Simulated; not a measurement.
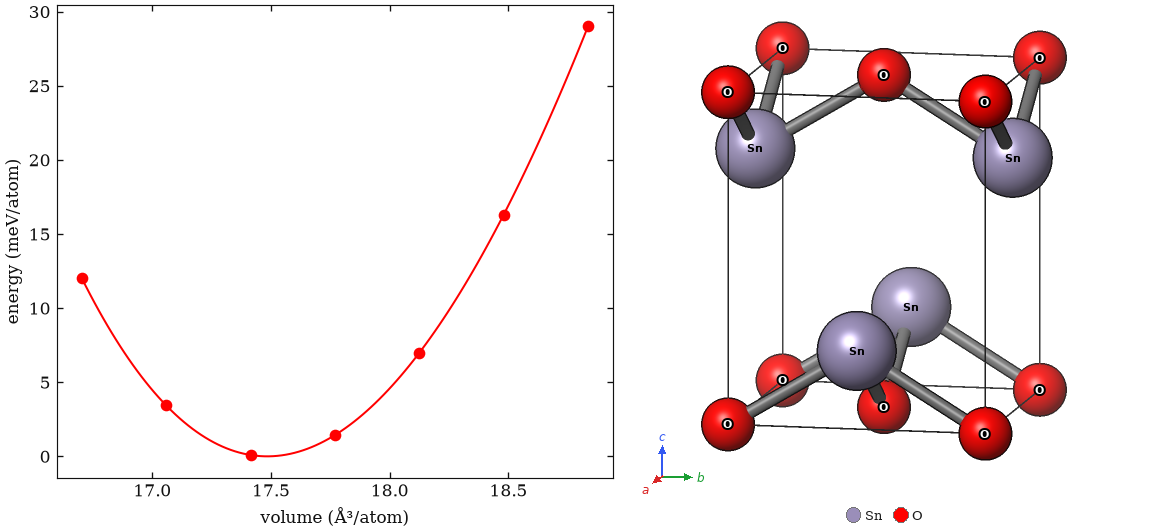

Plotted: energy against volume for SnO, space group P4/nmm (No. 129). The conventional cell is drawn beside the plot.

Starting cell:
```cif
data_structure
_symmetry_space_group_name_H-M 'P 1'
_symmetry_Int_Tables_number 1
_cell_length_a 3.8137
_cell_length_b 3.8137
_cell_length_c 4.8869
_cell_angle_alpha 90.000
_cell_angle_beta 90.000
_cell_angle_gamma 90.000
_cell_volume 71.08
loop_
_atom_site_label
_atom_site_type_symbol
_atom_site_fract_x
_atom_site_fract_y
_atom_site_fract_z
_atom_site_occupancy
Sn1 Sn 0.50000 0.00000 0.76463 1
Sn2 Sn 0.00000 0.50000 0.23537 1
O1 O 0.00000 0.00000 0.00000 1
O2 O 0.50000 0.50000 0.00000 1
```

How it was computed, with an electronic-structure code: plane-wave DFT, no spin polarisation; energies at scaled volumes of the given cell, shape and fractions fixed, counted from the fit's minimum, third-order Birch-Murnaghan fit. Level: r2SCAN with rVV10.

- k mesh: 7×7×6
- occupations: Fermi–Dirac
- smearing width: 0.05 eV
- potentials: built-in PAW
- wave cutoff: 500 eV
- density cutoff: 2500 eV

From this curve and the settings, what does the calculation give for the pressure at the same points?

The pressure falls from 5.13 GPa at volume 16.70 Å³/atom to −6.44 GPa at 18.84 Å³/atom, and changes sign near 17.49 Å³/atom.

```json
{"volume (Å³/atom)": "16.70", "pressure (GPa)": "5.13"}
{"volume (Å³/atom)": "17.06", "pressure (GPa)": "2.65"}
{"volume (Å³/atom)": "17.41", "pressure (GPa)": "0.41"}
{"volume (Å³/atom)": "17.77", "pressure (GPa)": "-1.59"}
{"volume (Å³/atom)": "18.12", "pressure (GPa)": "-3.38"}
{"volume (Å³/atom)": "18.48", "pressure (GPa)": "-4.99"}
{"volume (Å³/atom)": "18.84", "pressure (GPa)": "-6.44"}
```

Note: the atomic fractions, and in a volume scan the shape, are frozen while scaling, which makes layered, chain and framework solids too stiff.

Cost: the run behind this (4 atoms in its input) took 3 min on 2 threads of Intel Xeon at 2.5 GHz (Skylake/Cascade Lake). The host was shared with other jobs. The program was a development build.
